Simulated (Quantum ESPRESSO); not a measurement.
Single-point calculation of AlP

System: AlP (2 atoms in the cell).
Method: Kohn-Sham DFT of a periodic cell, PBE, SSSP 1.3 efficiency PBE, no spin polarisation (Quantum ESPRESSO 7.5).

The structure derives from an entry of the Crystallography Open Database. The volume is scaled by 0.96.

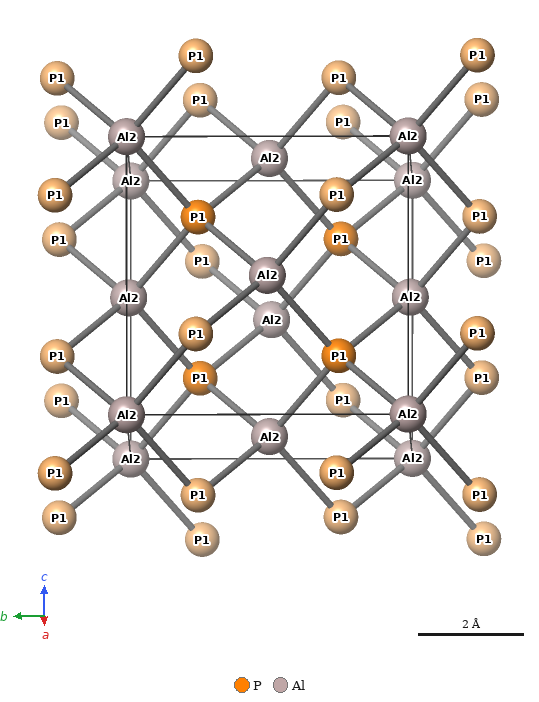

Figure 1. The input geometry (ball-and-stick view of the cell 4 times as large as that of the calculation, set on its symmetry axes, seen at an oblique angle; neighbours outside the cell are drawn fainter; atoms are numbered from 1 in the order of the input). Near neighbours in the crystal (not all of them lie inside the picture): P has 4 Al at 2.33 Å; Al has 4 P at 2.33 Å.

### Results in brief

| quantity | value |
| --- | --- |
| outcome | converged |
| space group (tolerance 0.01 Å) | F-43m (216) |
| electrons treated | 8 |
| free energy | −729.7521 eV |
| Fermi energy | 6.212 eV |
| gap on the k-point mesh | 1.49 eV |
| pressure | 6.93 GPa |
| largest force (length of the vector) | under 0.001 eV/Å |
| hardware | 1 thread of Intel Xeon (Granite Rapids), 128 GiB of memory available, shared host |
| wall time | 12 s |
| peak memory | 0.2 GiB |

The cell is under a pressure of 6.9 GPa at this level, so it is not at its volume of zero pressure.

### Input file
```
&CONTROL
  calculation = 'scf'
  prefix = 'pwscf'
  outdir = './tmp'
  pseudo_dir = './pseudo'
  tprnfor = .true.
  tstress = .true.
  disk_io = 'nowf'
/
&SYSTEM
  ibrav = 0
  nat = 2
  ntyp = 2
  ecutwfc = 55
  ecutrho = 440
  nbnd = 9
  occupations = 'smearing'
  smearing = 'fd'
  degauss = 0.00367493
/
&ELECTRONS
  conv_thr = 4d-10
  electron_maxstep = 120
  mixing_beta = 0.5
/
ATOMIC_SPECIES
P     30.9738 P.pbe-n-rrkjus_psl.1.0.0.UPF
Al    26.9815 Al.pbe-n-kjpaw_psl.1.0.0.UPF
CELL_PARAMETERS angstrom
   0.0000000000    2.6886644034    2.6886644034
   2.6886644034    0.0000000000    2.6886644034
   2.6886644034    2.6886644034    0.0000000000
ATOMIC_POSITIONS crystal
P      0.7500000000    0.7500000000    0.7500000000
Al     0.0000000000    0.0000000000    0.0000000000
K_POINTS automatic
8 8 8 0 0 0
```

Launch command:
```bash
OMP_NUM_THREADS=1 pw.x -in pw.in > pw.out
```

### Output
```
This program is part of the open-source Quantum ESPRESSO suite
     for quantum simulation of materials; please cite
         "P. Giannozzi et al., J. Phys.:Condens. Matter 21 395502 (2009);
         "P. Giannozzi et al., J. Phys.:Condens. Matter 29 465901 (2017);
         "P. Giannozzi et al., J. Chem. Phys. 152 154105 (2020);
          URL
     in publications or presentations arising from this work. More details at

     file Al.pbe-n-kjpaw_psl.1.0.0.UPF: wavefunction(s)  3S 3P renormalized
     Message from routine setup:
     using ibrav=0 with symmetry is DISCOURAGED, use correct ibrav instead

     Subspace diagonalization in iterative solution of the eigenvalue problem:
     a serial algorithm will be used

     G-vector sticks info
     --------------------
     sticks:   dense  smooth     PW     G-vecs:    dense   smooth      PW
     Sum        1555     769    241                40821    14331    2445

     Using Slab Decomposition

     bravais-lattice index     =            0
     lattice parameter (alat)  =       7.1854  a.u.
     unit-cell volume          =     262.3230 (a.u.)^3
     number of atoms/cell      =            2
     number of atomic types    =            2
     number of electrons       =         8.00
     number of Kohn-Sham states=            9
     kinetic-energy cutoff     =      55.0000  Ry
     charge density cutoff     =     440.0000  Ry
     scf convergence threshold =      4.0E-10
     mixing beta               =       0.5000
     number of iterations used =            8  plain     mixing
     Exchange-correlation= SLA  PW   PBX  PBC
                           (   1   4   3   4   0   0   0)

     celldm(1)=   7.185392  celldm(2)=   0.000000  celldm(3)=   0.000000
     celldm(4)=   0.000000  celldm(5)=   0.000000  celldm(6)=   0.000000

     crystal axes: (cart. coord. in units of alat)
               a(1) = (   0.000000   0.707107   0.707107 )
               a(2) = (   0.707107   0.000000   0.707107 )
               a(3) = (   0.707107   0.707107   0.000000 )

     reciprocal axes: (cart. coord. in units 2 pi/alat)
               b(1) = ( -0.707107  0.707107  0.707107 )
               b(2) = (  0.707107 -0.707107  0.707107 )
               b(3) = (  0.707107  0.707107 -0.707107 )

     PseudoPot. # 1 for P  read from file:
     P.pbe-n-rrkjus_psl.1.0.0.UPF
     Pseudo is Ultrasoft + core correction, Zval =  5.0
     Generated using "atomic" code by A. Dal Corso  v.5.1
     Using radial grid of 1147 points,  6 beta functions with:
                l(1) =   0
                l(2) =   0
                l(3) =   1
                l(4) =   1
                l(5) =   2
                l(6) =   2
     Q(r) pseudized with 0 coefficients

     PseudoPot. # 2 for Al read from file:
     Al.pbe-n-kjpaw_psl.1.0.0.UPF
     Pseudo is Projector augmented-wave + core cor, Zval =  3.0
     Generated using "atomic" code by A. Dal Corso  v.5.1
     Shape of augmentation charge: PSQ
     Using radial grid of 1135 points,  6 beta functions with:
                l(1) =   0
                l(2) =   0
                l(3) =   1
                l(4) =   1
                l(5) =   2
                l(6) =   2
     Q(r) pseudized with 0 coefficients

     atomic species   valence    mass     pseudopotential
     P                 5.00    30.97380     P ( 1.00)
     Al                3.00    26.98150     Al( 1.00)

     24 Sym. Ops. (no inversion) found

   Cartesian axes

     site n.     atom                  positions (alat units)
         1        P      tau(   1) = (   1.0606602   1.0606602   1.0606602  )
         2        Al     tau(   2) = (   0.0000000   0.0000000   0.0000000  )

     number of k points=    29  Fermi-Dirac smearing, width (Ry)=  0.0037
                       cart. coord. in units 2pi/alat
        k(    1) = (   0.0000000   0.0000000   0.0000000), wk =   0.0039062
        k(    2) = (   0.0883883   0.0883883  -0.0883883), wk =   0.0312500
        k(    3) = (   0.1767767   0.1767767  -0.1767767), wk =   0.0312500
        k(    4) = (   0.2651650   0.2651650  -0.2651650), wk =   0.0312500
        k(    5) = (  -0.3535534  -0.3535534   0.3535534), wk =   0.0156250
        k(    6) = (   0.1767767   0.0000000   0.0000000), wk =   0.0234375
        k(    7) = (   0.2651650   0.0883883  -0.0883883), wk =   0.0937500
        k(    8) = (   0.3535534   0.1767767  -0.1767767), wk =   0.0937500
        k(    9) = (  -0.2651650  -0.4419417   0.4419417), wk =   0.0937500
        k(   10) = (  -0.1767767  -0.3535534   0.3535534), wk =   0.0937500
        k(   11) = (  -0.0883883  -0.2651650   0.2651650), wk =   0.0937500
        k(   12) = (   0.0000000  -0.1767767   0.1767767), wk =   0.0468750
        k(   13) = (   0.3535534   0.0000000   0.0000000), wk =   0.0234375
        k(   14) = (   0.4419417   0.0883883  -0.0883883), wk =   0.0937500
        k(   15) = (  -0.1767767  -0.5303301   0.5303301), wk =   0.0937500
        k(   16) = (  -0.0883883  -0.4419417   0.4419417), wk =   0.0937500
        k(   17) = (   0.0000000  -0.3535534   0.3535534), wk =   0.0468750
        k(   18) = (   0.5303301   0.0000000   0.0000000), wk =   0.0234375
        k(   19) = (  -0.0883883  -0.6187184   0.6187184), wk =   0.0937500
        k(   20) = (   0.0000000  -0.5303301   0.5303301), wk =   0.0468750
        k(   21) = (  -0.7071068   0.0000000   0.0000000), wk =   0.0117188
        k(   22) = (   0.3535534   0.1767767   0.0000000), wk =   0.0937500
        k(   23) = (  -0.2651650  -0.4419417   0.6187184), wk =   0.1875000
        k(   24) = (  -0.1767767  -0.3535534   0.5303301), wk =   0.0937500
        k(   25) = (  -0.1767767  -0.5303301   0.7071068), wk =   0.0937500
        k(   26) = (  -0.0883883  -0.4419417   0.6187184), wk =   0.1875000
        k(   27) = (   0.0000000  -0.3535534   0.5303301), wk =   0.0937500
        k(   28) = (  -0.7071068   0.1767767   0.0000000), wk =   0.0468750
        k(   29) = (  -0.7071068   0.3535534   0.0000000), wk =   0.0234375

     Dense  grid:    40821 G-vectors     FFT dimensions: (  48,  48,  48)

     Smooth grid:    14331 G-vectors     FFT dimensions: (  36,  36,  36)

     Initial potential from superposition of free atoms

     starting charge       7.9975, renormalised to       8.0000
     Starting wfcs are    8 randomized atomic wfcs +    1 random wfcs
     Checking if some PAW data can be deallocated...

     Self-consistent Calculation

     iteration #  1     ecut=    55.00 Ry     beta= 0.50
     Davidson diagonalization with overlap
     ethr =  1.00E-02,  avg # of iterations =  6.6

     total energy              =     -53.62322272 Ry
     estimated scf accuracy    <       0.09369702 Ry

     iteration #  2     ecut=    55.00 Ry     beta= 0.50
     Davidson diagonalization with overlap
     ethr =  1.17E-03,  avg # of iterations =  1.4

     total energy              =     -53.63535806 Ry
     estimated scf accuracy    <       0.00727016 Ry

     iteration #  3     ecut=    55.00 Ry     beta= 0.50
     Davidson diagonalization with overlap
     ethr =  9.09E-05,  avg # of iterations =  3.7

     total energy              =     -53.63570913 Ry
     estimated scf accuracy    <       0.00126542 Ry

     iteration #  4     ecut=    55.00 Ry     beta= 0.50
     Davidson diagonalization with overlap
     ethr =  1.58E-05,  avg # of iterations =  3.8

     total energy              =     -53.63578307 Ry
     estimated scf accuracy    <       0.00001630 Ry

     iteration #  5     ecut=    55.00 Ry     beta= 0.50
     Davidson diagonalization with overlap
     ethr =  2.04E-07,  avg # of iterations =  4.2

     total energy              =     -53.63578714 Ry
     estimated scf accuracy    <       0.00000365 Ry

     iteration #  6     ecut=    55.00 Ry     beta= 0.50
     Davidson diagonalization with overlap
     ethr =  4.56E-08,  avg # of iterations =  1.3

     total energy              =     -53.63578755 Ry
     estimated scf accuracy    <       0.00000007 Ry

     iteration #  7     ecut=    55.00 Ry     beta= 0.50
     Davidson diagonalization with overlap
     ethr =  8.62E-10,  avg # of iterations =  2.7

     total energy              =     -53.63578757 Ry
     estimated scf accuracy    <       0.00000006 Ry

     iteration #  8     ecut=    55.00 Ry     beta= 0.50
     Davidson diagonalization with overlap
     ethr =  6.91E-10,  avg # of iterations =  1.4

     End of self-consistent calculation

          k = 0.0000 0.0000 0.0000 (  1807 PWs)   bands (ev):

    -6.3153   5.4601   5.4601   5.4601   9.1577  10.0846  10.0846  10.0846
    14.3240

          k = 0.0884 0.0884-0.0884 (  1829 PWs)   bands (ev):

    -6.1337   4.2204   5.3055   5.3055   9.4282  10.3801  10.3801  10.7648
    13.8258

          k = 0.1768 0.1768-0.1768 (  1820 PWs)   bands (ev):

    -5.6204   2.2010   5.0003   5.0003   8.9715  10.6752  10.6752  12.6996
    13.8262

          k = 0.2652 0.2652-0.2652 (  1832 PWs)   bands (ev):

    -4.9228   0.4797   4.7577   4.7577   8.5851  10.4449  10.4449  13.8218
    15.2869

          k =-0.3536-0.3536 0.3536 (  1802 PWs)   bands (ev):

    -4.5199  -0.2775   4.6700   4.6700   8.4478  10.2872  10.2872  13.8646
    17.0920

          k = 0.1768 0.0000 0.0000 (  1824 PWs)   bands (ev):

    -6.0728   4.3620   4.9623   4.9623   9.4578  10.2169  10.9085  10.9085
    12.9178

          k = 0.2652 0.0884-0.0884 (  1813 PWs)   bands (ev):

    -5.6676   2.7972   4.5783   4.6630   9.2607  10.4762  11.2845  11.5120
    13.5316

          k = 0.3536 0.1768-0.1768 (  1824 PWs)   bands (ev):

    -5.0145   1.0549   4.2067   4.3634   9.0629  10.4571  11.3698  12.0297
    15.2611

          k =-0.2652-0.4419 0.4419 (  1803 PWs)   bands (ev):

    -4.4495  -0.0504   3.8210   4.3851   8.9829  10.2206  10.9700  13.7472
    15.6457

          k =-0.1768-0.3536 0.3536 (  1805 PWs)   bands (ev):

    -4.5918   0.2065   3.6598   4.6265   9.1823  10.3065  10.7999  13.9232
    14.8248

          k =-0.0884-0.2652 0.2652 (  1825 PWs)   bands (ev):

    -5.2511   1.6012   3.8054   4.9996   9.5837  10.6474  10.8340  12.4628
    13.0988

          k = 0.0000-0.1768 0.1768 (  1807 PWs)   bands (ev):

    -5.8400   3.2415   4.3983   5.3145   9.9628  10.2722  10.5341  11.6815
    12.8866

          k = 0.3536 0.0000 0.0000 (  1812 PWs)   bands (ev):

    -5.3816   2.5441   4.1086   4.1086   8.3307   9.5871  12.7109  12.7109
    13.8008

          k = 0.4419 0.0884-0.0884 (  1801 PWs)   bands (ev):

    -4.8281   1.4074   3.4791   3.8358   8.2049   9.4766  12.7484  13.1094
    15.9298

          k =-0.1768-0.5303 0.5303 (  1804 PWs)   bands (ev):

    -4.2424   0.4143   2.6774   3.8415   8.2346  10.8525  12.5890  12.6908
    16.6113

          k =-0.0884-0.4419 0.4419 (  1810 PWs)   bands (ev):

    -4.1478   0.2997   2.2232   4.1205   8.5877  11.7765  12.2679  13.3380
    14.7532

          k = 0.0000-0.3536 0.3536 (  1812 PWs)   bands (ev):

    -4.6583   1.0072   2.4934   4.5849   9.2851  11.6833  11.7716  12.3290
    13.1110

          k = 0.5303 0.0000 0.0000 (  1780 PWs)   bands (ev):

    -4.4115   0.8474   3.4827   3.4827   7.3548   8.3092  14.8752  14.8752
    16.4146

          k =-0.0884-0.6187 0.6187 (  1794 PWs)   bands (ev):

    -3.9605   0.2838   2.7423   3.4155   7.4478   8.7587  14.9888  15.0276
    17.1709

          k = 0.0000-0.5303 0.5303 (  1790 PWs)   bands (ev):

    -3.8397   0.3019   1.8541   3.6489   7.8534  10.6509  14.1033  14.4477
    15.1827

          k =-0.7071 0.0000 0.0000 (  1772 PWs)   bands (ev):

    -3.8088  -0.0067   3.2613   3.2613   6.9455   7.9119  16.9269  16.9270
    17.6775

          k = 0.3536 0.1768 0.0000 (  1816 PWs)   bands (ev):

    -5.1846   1.8941   3.4712   4.5085   9.3610  10.4383  10.9828  12.4298
    13.9880

          k =-0.2652-0.4419 0.6187 (  1808 PWs)   bands (ev):

    -4.5427   0.7176   2.8916   4.1019   9.4577  10.3510  11.6281  12.7162
    15.1506

          k =-0.1768-0.3536 0.5303 (  1800 PWs)   bands (ev):

    -4.1849   0.1145   2.7596   3.9025   9.4514  10.0752  12.4971  13.3289
    14.6739

          k =-0.1768-0.5303 0.7071 (  1807 PWs)   bands (ev):

    -4.2965   0.7477   2.8345   3.3677   8.4416   9.4086  12.5067  14.8082
    15.9394

          k =-0.0884-0.4419 0.6187 (  1804 PWs)   bands (ev):

    -3.9051   0.3759   2.1105   3.1908   8.8483  10.7959  12.1203  14.0298
    15.2921

          k = 0.0000-0.3536 0.5303 (  1807 PWs)   bands (ev):

    -4.0404   0.5192   1.9475   3.5346   9.3294  11.1935  11.8589  13.5546
    14.8216

          k =-0.7071 0.1768 0.0000 (  1796 PWs)   bands (ev):

    -3.7807   0.1732   2.6768   2.8271   8.0751   9.0823  14.3282  14.7173
    17.0452

          k =-0.7071 0.3536 0.0000 (  1800 PWs)   bands (ev):

    -3.7518   0.4240   2.1124   2.4927   9.7892  11.6227  11.6308  11.9956
    17.1156

     the Fermi energy is     6.2120 ev

!    total energy              =     -53.63578758 Ry
     estimated scf accuracy    <          2.0E-10 Ry
     smearing contrib. (-TS)   =      -0.00000000 Ry
     internal energy E=F+TS    =     -53.63578758 Ry

     The total energy is F=E-TS. E is the sum of the following terms:
     one-electron contribution =       4.01425492 Ry
     hartree contribution      =       1.78445580 Ry
     xc contribution           =      -7.03796175 Ry
     ewald contribution        =     -17.70803766 Ry
     one-center paw contrib.   =     -34.68849889 Ry

     convergence has been achieved in   8 iterations

     Forces acting on atoms (cartesian axes, Ry/au):

     atom    1 type  1   force =     0.00000000    0.00000000    0.00000000
     atom    2 type  2   force =     0.00000000    0.00000000   -0.00000000

     Total force =     0.000000     Total SCF correction =     0.000000

     Computing stress (Cartesian axis) and pressure

          total   stress  (Ry/bohr**3)                   (kbar)     P=       69.30
   0.00047109  -0.00000000   0.00000000           69.30       -0.00        0.00
  -0.00000000   0.00047109  -0.00000000           -0.00       69.30       -0.00
  -0.00000000   0.00000000   0.00047109           -0.00        0.00       69.30

=------------------------------------------------------------------------------=
   JOB DONE.
=------------------------------------------------------------------------------=
```

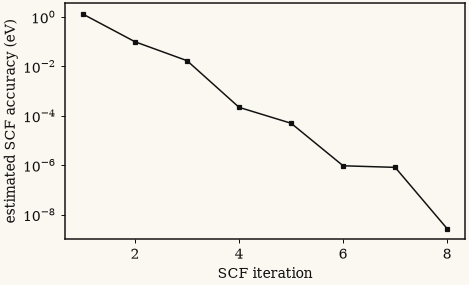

Figure 2. Convergence of the self-consistent field: estimated SCF accuracy against the iteration. The field takes 8 iterations in all.
